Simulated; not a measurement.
A periodic structure is given below.

```yaml
crystal:
  lattice:
    - [3.40520, 0.00000, 0.00000]
    - [0.00000, 3.40520, 0.00000]
    - [0.00000, 0.00000, 4.86714]
  atoms:
    - { symbol: Na, position: [0.50000, 0.50000, 0.50000] }
    - { symbol: Bi, position: [0.00000, 0.00000, 0.00000] }
```

What would you see if this were drawn?

The structure is one of NaBi. The symmetry is that of P4/mmm (No. 123), on a primitive tetragonal lattice. It belongs to the family called CuAu (L1₀) type. It has 2 atoms to the cell (1 Na, 1 Bi).

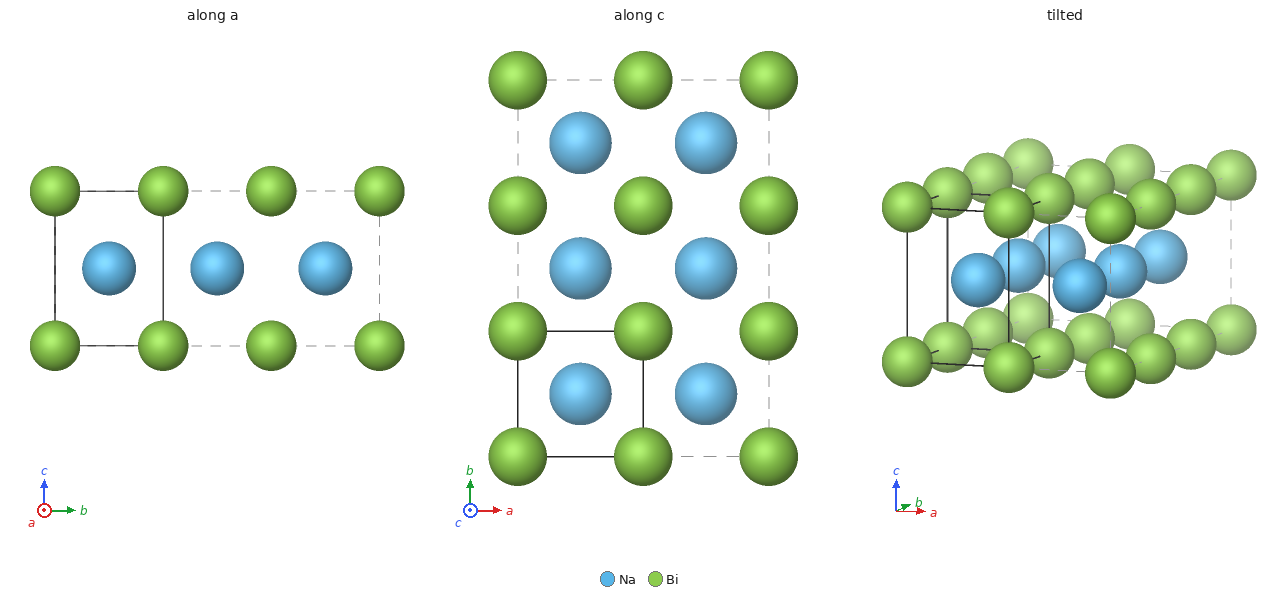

A spheres-only rendering, viewed along the a axis, along the c axis and slightly off an axis. One conventional unit cell is drawn solid; the view covers 2×3×1 cells.

Starting structure: a structure listed in the Materials Project. Earlier steps of the study may have refined or changed the cell and positions. The program was used for an electronic-structure calculation on it.

The run behind this (2 atoms in its input) needed 7.9 s of wall time on one thread (processor not recorded). The program was a development build.
